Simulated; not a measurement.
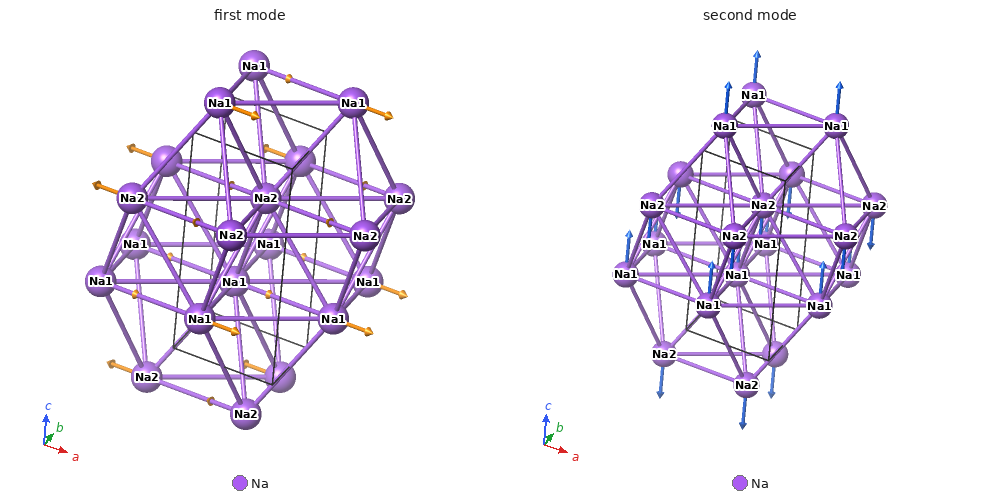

The system is Na (P6_3/mmc, No. 194; 2 atoms in the cell); the picture shows the reference structure; its two panels give the patterns of the first and the second mode as arrows. The energy is mapped over two normal modes frozen in (zone-centre modes of the 2-atom cell of this scan). The first coordinate is: amplitude of mode 4 (55 cm⁻¹), largest displacement; the second: amplitude of mode 6 (129 cm⁻¹), largest displacement. Nothing is relaxed (the cell and all other modes fixed). Grid: 7 × 7 points; 16 points were computed and 33 follow by symmetry. Points are written as (first, second). Energies are in eV per cell, from the lowest grid point. Method: DFT PBE, scalar-relativistic, plane waves, PAW. Settings: cutoff 520 eV, k-mesh 15×15×8 in the order of the run's cell vectors, gaussian smearing 0.15 eV, no spin polarisation.

Its coordinates:

```
CELL_PARAMETERS angstrom
3.74500 0.00000 0.00000
-1.87250 3.24326 0.00000
0.00000 0.00000 6.10304
ATOMIC_POSITIONS crystal
Na 0.33333 0.66667 0.25000
Na 0.66667 0.33333 0.75000
```

The input of one point:

```yaml
crystal:
  lattice:
    - [3.7449956804, 0.0, 0.0]
    - [-1.8724978402, 3.2432613963, 0.0]
    - [0.0, 0.0, 6.1030356778]
  atoms:
    - { symbol: Na, position: [0.3333333333, 0.6666666667, 0.25] }
    - { symbol: Na, position: [0.6666666667, 0.3333333333, 0.75] }
basis:
  ecutwfc: 520.0
kpoints:
  mp_grid: { grid: [15, 15, 8] }
hamiltonian:
  xc: pbe
scf:
  occupations: { method: gaussian, width: 0.15 }
output:
  forces: true
  stress: true
  eigenvalues: true
```

Range: amplitude of mode 4 (55 cm⁻¹), largest displacement from −0.700 to 0.700 Å; amplitude of mode 6 (129 cm⁻¹), largest displacement from −0.463 to 0.463 Å.

Question: Predict the map.

Answer: The lowest grid point is at (0.000 Å, 0.000 Å). No other kind of well shows on this grid. The highest grid point, (−0.700 Å, −0.463 Å), lies 0.589 eV above the lowest.

| second ↓, first → | −0.700 | −0.467 | −0.233 | 0.000 | 0.233 | 0.467 | 0.700 |
| --- | --- | --- | --- | --- | --- | --- | --- |
| 0.463 | 0.589 | 0.483 | 0.384 | 0.345 | 0.384 | 0.483 | 0.589 |
| 0.309 | 0.288 | 0.226 | 0.167 | 0.143 | 0.167 | 0.226 | 0.288 |
| 0.154 | 0.129 | 0.089 | 0.050 | 0.034 | 0.050 | 0.089 | 0.129 |
| 0.000 | 0.080 | 0.046 | 0.013 | 0.000 | 0.013 | 0.046 | 0.080 |
| −0.154 | 0.129 | 0.089 | 0.050 | 0.034 | 0.050 | 0.089 | 0.129 |
| −0.309 | 0.288 | 0.226 | 0.167 | 0.143 | 0.167 | 0.226 | 0.288 |
| −0.463 | 0.589 | 0.483 | 0.384 | 0.345 | 0.384 | 0.483 | 0.589 |

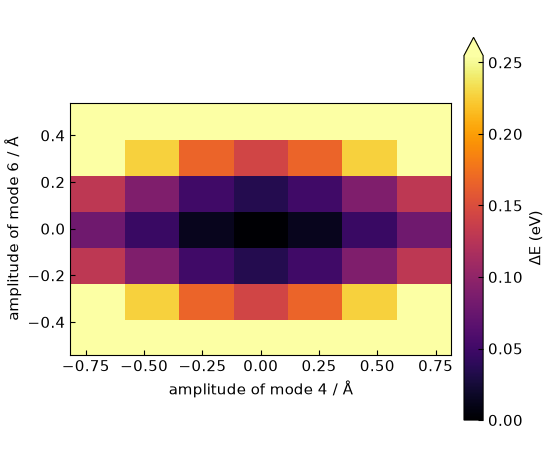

The picture shows one coloured cell a grid point, one colour for all values above the top of the scale.

Each point was launched as `dft run input.yaml --threads 1 --pin off --max-ram 2048MiB --backend cpu --events-out ev --progress --plain --runs-dir out`. Time for the 16 points that were run: 3.6 min on 1 thread of AMD EPYC 9R45 96-Core Processor (Zen 5), with other jobs on the host.
